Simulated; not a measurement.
# Single-point calculation of SrSnO3

The run: single-point calculation of SrSnO3 (5 atoms in the cell). Method and program: DFT PBE, scalar-relativistic, plane waves, PAW, no spin polarisation.

The structure derives from a Materials Project entry. It belongs to a series of runs on one base structure; here: input drawn at random. Figures and captions count atoms from 1; the log counts them from 0 in places.

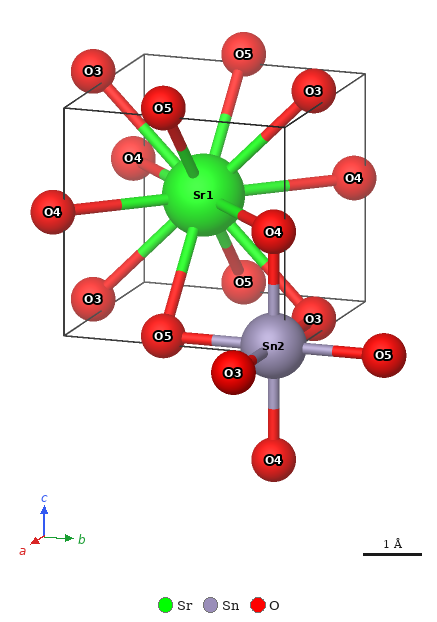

**Figure 1.** The structure (ball-and-stick view of the cell of the calculation, seen slightly off an axis; bonded neighbours outside the cell are drawn too; atoms are numbered from 1 in the order of the input).

Input
```yaml
crystal:
  lattice:
    - [4.114859, 0.0, 0.0]
    - [0.0, 4.114859, 0.0]
    - [0.0, 0.0, 4.114859]
  atoms:
    - { symbol: Sr, position: [1.473, 1.44, 0.531] }
    - { symbol: Sn, position: [0.973, 0.94, 0.031] }
    - { symbol: O, position: [1.473, 0.94, 0.031] }
    - { symbol: O, position: [0.973, 0.94, 0.531] }
    - { symbol: O, position: [0.973, 1.44, 0.031] }
basis:
  ecutwfc: 420
kpoints:
  mp_grid: { grid: [4, 4, 4] }
hamiltonian:
  xc: pbe
scf:
  occupations: { method: gaussian, width: 0.1 }
output:
  forces: true
  stress: true
  eigenvalues: true
```

Machine: 1 thread of an x86-64 CPU, shared host.

Command:
```bash
dft run input.yaml --threads 1 --pin off --max-ram 1331MiB --backend cpu --events-out ev --progress --plain --runs-dir out
```

Output
```
Engine: dft, x86_64-unknown-linux-gnu
Pseudopotentials: kind: paw
Pseudopotential: Sr, paw, valence charge 10, recommended cutoff 420 eV (normal), Sr.paw
Pseudopotential: Sn, paw, valence charge 14, recommended cutoff 420 eV (normal), Sn.paw
Pseudopotential: O, paw, valence charge 6, recommended cutoff 420 eV (normal), O.paw
Functional definition: PBE
  parameter kappa = 0.804
  parameter beta = 0.06672455060314922
  exchange = pbe_x(kappa = kappa, mu = beta*pi^2/3)
  correlation = pbe_c(beta = beta)
Crystal: 5 atoms, lattice volume = 69.673 Å³
Basis set: ecut = 420 eV, 1357 PW (Γ), exchange–correlation on 60×60×60 points (8 copies of the dense FFT grid, shifted against one another)
Bands: 26, of which v1, the nominal top of the filled ones, is band 21 counted from 1 (20 counted from 0)
Symmetry: 48 space group operations
Space group: Pm-3m (ITA 221), of the structure as read, at distance tolerance 4.1e-5 Å
k-points: 10 of 64
Non-local potential: Sr, projectors of the file, l = 0: 3, l = 1: 2, l = 2: 2
Non-local potential: Sn, projectors of the file, l = 0: 2, l = 1: 2, l = 2: 2, l = 3: 2
Non-local potential: O, projectors of the file, l = 0: 2, l = 1: 2, l = 2: 1
PAW form: soft (Blöchl's): semilocal exchange-correlation on the pseudo side does not see the compensation charge
PAW one-centre angular grid: Sr, 110 points (default); XC on 64 Gauss nodes
PAW one-centre angular grid: Sn, 590 points (default); XC on 64 Gauss nodes
PAW one-centre angular grid: O, 110 points (default); XC on 64 Gauss nodes
Initial density: superposition of atomic densities (neutral atoms: chi_scale 0, normalization atom), corrected by the library's trained network
Initial wavefunctions: pseudopotential atomic-orbital guess
Functional: x = pbe(κ = 0.804, μ = 0.2195149727645171), c = pbe(β = 0.06672455060314922)
SCF iter   1: F=—  HF=-11274.072715 eV  |F-HF|=—  |Δ(HF+E_count)|=         —  Δρ=1.00e-3  dr2=3.33e-4  ethr=1.77e-3  ⟨swp⟩=7.0  Hψ=1405  notcnv=0
preconditioner: auto → Resta (q_TF=auto, 2.508 Å⁻¹)  ε∞=3.6  [insulator: Δε(μ)=0.949 eV  Ē_g=17.551 eV  σ=0.100 eV  W_gap=1.00  n_scr=18 (ndim 8)  ℏωp=28.1 eV  f_vac=0.003  D(μ)=0.00/eV (n_scr^D=0)  ε∞_Penn≈3.6]
SCF iter   2: F=—  HF=-11274.076262 eV  |F-HF|=—  |Δ(HF+E_count)|=   3.55e-3  Δρ=1.11e-3  dr2=9.85e-4  ethr=7.92e-7  ⟨swp⟩=3.2  Hψ=643  notcnv=0
SCF iter   3: F=—  HF=-11274.076150 eV  |F-HF|=—  |Δ(HF+E_count)|=   1.12e-4  Δρ=5.81e-4  dr2=3.52e-4  ethr=7.92e-7  ⟨swp⟩=2.0  Hψ=339  notcnv=0
SCF iter   4: F=—  HF=-11274.076153 eV  |F-HF|=—  |Δ(HF+E_count)|=   3.11e-6  Δρ=2.46e-4  dr2=6.79e-5  ethr=7.92e-7  ⟨swp⟩=2.0  Hψ=318  notcnv=0
SCF iter   5: F=—  HF=-11274.076126 eV  |F-HF|=—  |Δ(HF+E_count)|=   2.65e-5  Δρ=1.06e-4  dr2=1.36e-5  ethr=1.62e-7  ⟨swp⟩=2.1  Hψ=334  notcnv=0
SCF iter   6: F=—  HF=-11274.076122 eV  |F-HF|=—  |Δ(HF+E_count)|=   4.07e-6  Δρ=6.75e-5  dr2=5.11e-6  ethr=3.25e-8  ⟨swp⟩=2.1  Hψ=412  notcnv=0
SCF iter   7: F=—  HF=-11274.076121 eV  |F-HF|=—  |Δ(HF+E_count)|=   1.44e-6  Δρ=2.80e-5  dr2=8.91e-7  ethr=1.22e-8  ⟨swp⟩=2.0  Hψ=308  notcnv=0
SCF iter   8: F=—  HF=-11274.076120 eV  |F-HF|=—  |Δ(HF+E_count)|=   2.46e-7  Δρ=1.16e-5  dr2=1.48e-7  ethr=2.12e-9  ⟨swp⟩=2.3  Hψ=343  notcnv=0
SCF iter   9: F=-11274.076120 eV  HF=-11274.076120 eV  |F-HF|=1.35e-8  |Δ(HF+E_count)|=   4.40e-8  Δρ=3.75e-6  dr2=1.56e-8  ethr=2.38e-10  ⟨swp⟩=9.5  Hψ=1166  notcnv=0
SCF 1 converged in 9 iterations: F = -11274.076120 eV  dr2 = 1.56e-8
  greatest PAW one-centre occupation: 0.996 electrons in one spin orbital (limit 2), on the Sn atom at site 1 (counted from 0), in its partial waves of l = 2
```

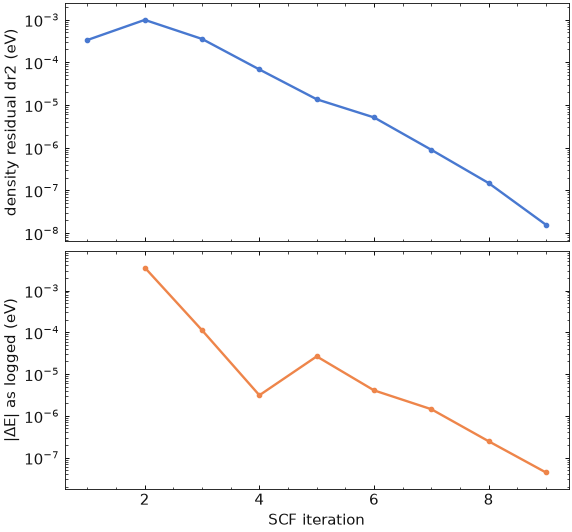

**Figure 2.** Convergence of the self-consistent field: density residual dr2 and size of the energy change against the SCF iteration. The residual comes down, with one marked jump up, by a factor of about 3, at step 2.

```
SCF converged after 9 iterations
Free energy (F): -11274.076120 eV
Harris-Foulkes:  -11274.076120 eV  (|F-HF|=1.35e-8)
Internal energy: -11274.076120 eV  (E = F + TS)
E sigma→0 (E₀):  -11274.076120 eV
Fermi energy:    9.515173 eV
--- Per-component energies (eV) ---
  E_band       = -118.651345
  E_kinetic    = 960.579135
  E_local      = -2441.823480  (includes V_loc(G=0)·N_el)
  E_nonlocal   = 316.762861
  E_hartree    = 1053.666357
  E_xc         = -775.540325
  E_vxc        = -539.496624  (∫ρ·V_xc dr)
  E_paw        = -7317.519525  (= ΣΔE_a)
  E_vpaw       = -522.018040  (= ΣTr[D̂ρ^β])
  E_aug_tail   = 0.007393  (compensation charges beyond the density's cutoff)
  E_ewald      = -3070.208537
  E_smearing   = -0.000000  (= −TS)
  E_closure    = -0.000000  (closes the sum)
  Σ components = -11274.076120   (vs F -11274.076120, Δ=0.00e0)
--- Forces (eV/Å), atoms counted from 1 ---
  atom   1  Sr    -0.00000000    -0.00000000     0.00000000
  atom   2  Sn     0.00000000     0.00000000    -0.00000000
  atom   3  O     -0.00000000    -0.00000000    -0.00000000
  atom   4  O      0.00000000     0.00000000     0.00000000
  atom   5  O      0.00000000     0.00000000     0.00000000
  max |Σ_I F_I| component: 3.08e-22 eV/Å
--- Stress (GPa, compression-positive) ---
       -0.872472       0.000000       0.000000
        0.000000      -0.872472       0.000000
        0.000000       0.000000      -0.872472
  P = ⅓ Tr σ = -0.8725 GPa (-8.725 kbar)
--- Band table (eV; the first three rows and the last of 10) ---
  k-point 0: bands = ["-24.1348", "-11.6294", "-11.6294", "-10.8001", "-10.8001", "-10.8001", "-8.8766", "-6.1001", "-6.1001", "-6.1001", "-5.7815", "-5.7815", "4.2142", "4.2142", "4.2142", "8.0231", "8.0231", "8.0231", "8.2293", "8.2293", "8.2293", "9.9820", "14.2508", "14.2508", "14.8015", "16.1510"]
  k-point 1: bands = ["-24.1295", "-11.6276", "-11.4823", "-10.8099", "-10.8099", "-10.7998", "-8.7340", "-6.6884", "-6.0801", "-6.0801", "-5.7708", "-5.7703", "4.2871", "4.2871", "4.2999", "7.1776", "7.6905", "7.8780", "7.8780", "8.0969", "8.0969", "11.9179", "14.9557", "15.0192", "15.9524", "16.3021"]
  k-point 2: bands = ["-24.1242", "-11.6259", "-11.3326", "-10.8197", "-10.8197", "-10.7995", "-8.3085", "-7.5708", "-6.0600", "-6.0600", "-5.7601", "-5.7344", "4.3579", "4.3579", "4.4468", "6.4912", "7.4015", "7.8076", "7.8076", "7.9070", "7.9070", "13.9846", "15.6613", "15.8134", "16.4729", "17.4256"]
  k-point 9: bands = ["-24.1062", "-11.0559", "-11.0559", "-10.8408", "-10.8408", "-10.8408", "-7.5344", "-7.5344", "-7.5344", "-6.2199", "-6.2199", "-6.2199", "0.1738", "6.6204", "6.6204", "6.6204", "8.3058", "8.3058", "9.0363", "9.0363", "9.0363", "14.4265", "14.4265", "14.4265", "17.7397", "17.9138"]
```

Summary

```csv
quantity,value
outcome,converged
space group (tolerance 0.01 Å),Pm-3m (221)
electrons treated,42
free energy,−11274.0761 eV
Fermi energy,9.515 eV
gap on the k-point mesh,0.95 eV
pressure,−0.87 GPa
largest force (length of the vector),under 0.001 eV/Å
wall time,6 s (CPU time 3.7 s; the host was busy)
peak memory,0.33 GiB
```
